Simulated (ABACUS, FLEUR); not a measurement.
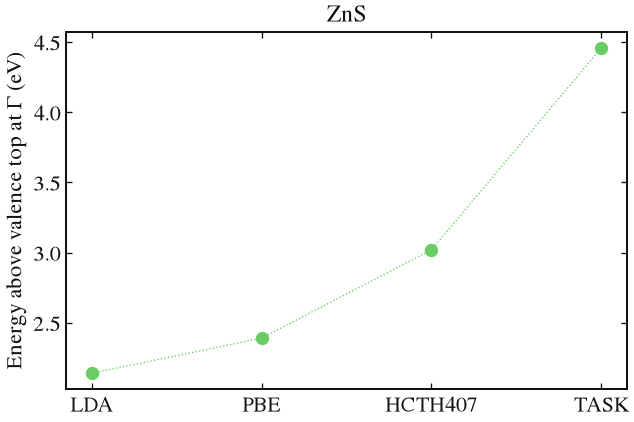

Lowest conduction level at Γ, counted from the valence-band top at Γ, by several methods on one cell of zincblende ZnS, space group F-43m, 2 atoms in the primitive cell, volume scaled by a factor 0.94; cubic a = 5.294 Å. All runs are without spin-orbit coupling and carry no moments.

| method | program | Γ (eV) |
| --- | --- | --- |
| LDA | FLEUR | 2.14 |
| PBE | FLEUR | 2.39 |
| HCTH407 | ABACUS | 3.02 |
| TASK | ABACUS | 4.46 |

Question: Estimate the r2SCAN values. It was run as: r2SCAN, all-electron, 9×9×9 k mesh, Fermi-Dirac smearing of 0.05 eV (FLEUR).

Answer: r2SCAN gives 2.96 eV at Γ, which is +0.57 eV from PBE at Γ.

Question: How do the methods rank at Γ?

Answer: From low to high: LDA 2.14, PBE 2.39, r2SCAN 2.96, HCTH407 3.02, TASK 4.46 eV. Too close to rank are r2SCAN against HCTH407 (different programs, potentials, meshes and cutoffs).

Settings. LDA: all-electron, 9×9×9 k mesh, Fermi-Dirac smearing of 0.05 eV (FLEUR MaX-R8.1 (later development tree)). PBE: all-electron, 9×9×9 k mesh, Fermi-Dirac smearing of 0.05 eV (FLEUR MaX-R8.1 (later development tree)). HCTH407: SPMS ONCV 1.0 PBE, 7×7×7 k mesh, 1143 eV cutoff, Fermi-Dirac smearing of 0.05 eV (ABACUS 3.10.1). TASK: SG15 ONCV 1.2 PBE, 6×6×6 k mesh, 1320 eV cutoff, Fermi-Dirac smearing of 0.05 eV (ABACUS 3.10.1).

These are five of the 8 methods that were run on this cell. The runs come from different programs and meshes, which adds differences of its own. LDA, GGA and most meta-GGA functionals understate gaps. HCTH407 and TASK: the potentials were made for another functional. r2SCAN: the meta-GGA is that of a development version, with a GGA for the radial functions and cores and without core tails.

Wall time of the runs with 2 atoms in the input: r2SCAN equation of state in FLEUR, 95 s on one thread; LDA equation of state in FLEUR, 2.8 min on one thread; PBE equation of state in FLEUR, 2.9 min on one thread. They ran on various Arm Neoverse and Intel Xeon processors. Each time covers all that its run computed. The hosts were shared, so the times are rough.
